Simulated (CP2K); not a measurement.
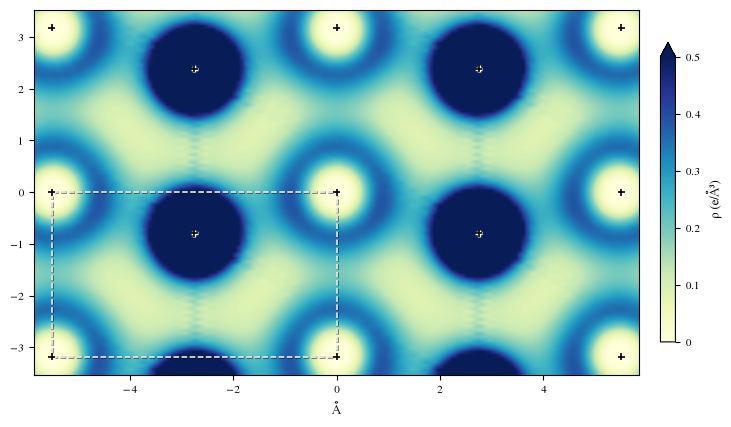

The valence electron density on a plane through atoms (crosses mark nuclei in the plane).

Level of theory: CP2K 2026.2, Kohn-Sham DFT of a periodic cell, PBEsol, GTH-PBE with UZH-TZVP basis.

Candidates:
A. GaSb, a = 5.51 Å, b = 5.51 Å, c = 3.18 Å, α = 90.00°, β = 90.00°, γ = 90.00°. Space group I-4m2; a cell that goes back to a database of computed crystals (as listed there, or changed since), not necessarily the ambient phase.
B. MgSi, a = 2.91 Å, b = 2.91 Å, c = 4.10 Å, α = 90.00°, β = 90.00°, γ = 90.00°. Space group P4/mmm; a cell that goes back to a database of computed crystals (as listed there, or changed since), not necessarily the ambient phase.

**Which candidate gave the map?**

Candidate A: GaSb on the (100) plane of the conventional cell, which holds Sb and Ga. Ga–Sb (2.87 Å): ρ at the midpoint is about 0.26 e/Å³. Sb–Sb (3.18 Å): ρ is about 0.2 e/Å³ halfway.

Of two timed runs behind this (PBEsol single point; inputs of 2 atoms), the shorter took 50 s of wall time and the longer 72 s, on one thread of Arm Neoverse V1. Launch command of the longer: `OMP_NUM_THREADS=1 cp2k.psmp -i gasb_scf.inp -o gasb_scf.out`. The hosts were shared with other jobs.
